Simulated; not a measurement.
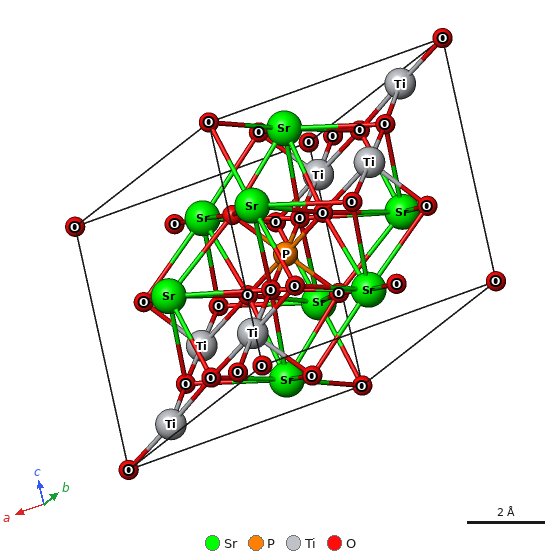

The image is a ball-and-stick drawing of a crystal, viewed from a general direction. Thin lines show the supercell, with boundary atoms drawn in all their periodic places. The host is SrTiO3, in a cell of 35 sites, and the cell is neutral.

Q: What defect is present?

A: Phosphorus on a titanium site (a substitutional impurity). It is bonded to six O in an octahedral arrangement at about 1.8 Å.

All computed values are from DFT PBEsol, scalar-relativistic, plane waves, PAW. Settings: a basis cut at 420 eV, a 3×3×3 grid in reciprocal space, Gaussian smearing of 0.02 eV, collinear spins.

Q: Is there a net moment in the defective cell?

A: Yes, a net moment of 0.3 μB per cell in this solution.

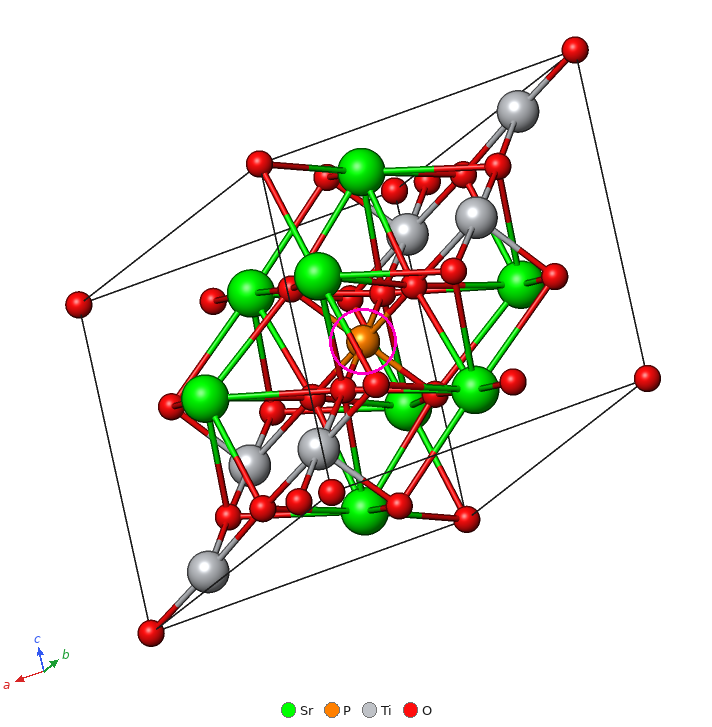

The same cell with a ring at the defect's site.

The atoms were relaxed in the host's cell with the program, DFT PBEsol, scalar-relativistic, plane waves, PAW.

The PBEsol relaxation behind this (35 atoms in its input) took 1.8 min of wall time on 8 threads of AMD EPYC 7B13 (Zen 3), with a peak memory of 2.7 GiB. The machine was shared with other jobs. The program was a development build.
